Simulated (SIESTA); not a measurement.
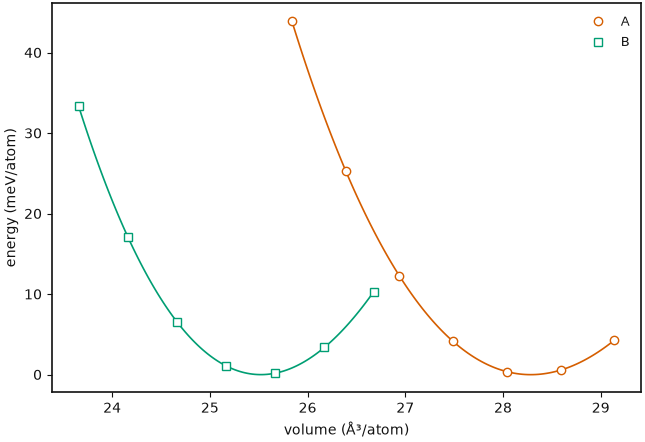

The figure compares two calculations of the energy against volume, each curve from its own zero. The first is for InP, space group F-43m (No. 216).

The cell holds 2 atoms.

Method: DFT in numerical atomic orbitals with pseudopotentials, no spin polarisation; energies at scaled volumes of the given cell, shape and fractions fixed, counted from the fit's minimum, third-order Birch-Murnaghan fit (SIESTA 5.4.2). Level: PBEsol.

- k mesh: 8×8×8
- occupations: Fermi–Dirac
- smearing width: 0.05 eV
- potentials: PseudoDojo 0.4 standard, converted to PSML, two zetas on semicore shells
- program settings: basis DZP, mesh cutoff 500 Ry

In the second, P is replaced by As on all its sites, which gives InAs in the same structure.

Which of A and B is the second calculation, and what did the change do?

A. The equilibrium volume rises from 25.52 to 28.28 Å³/atom (+11 %) and the bulk modulus falls from 68.4 to 56.1 GPa (−18 %).

For both, limits of the calculation: mulliken charges of long orbitals.

V0 and the bulk modulus come from third-order Birch–Murnaghan fits.

Timing: of two timed runs behind this (PBEsol equation of state; inputs of 2 atoms), the shorter needed 5.4 min of wall time and the longer 5.7 min, on one thread of AMD EPYC 7R43 (Zen 3) or Arm Neoverse V1. The hosts were shared with other jobs, which can slow a run.
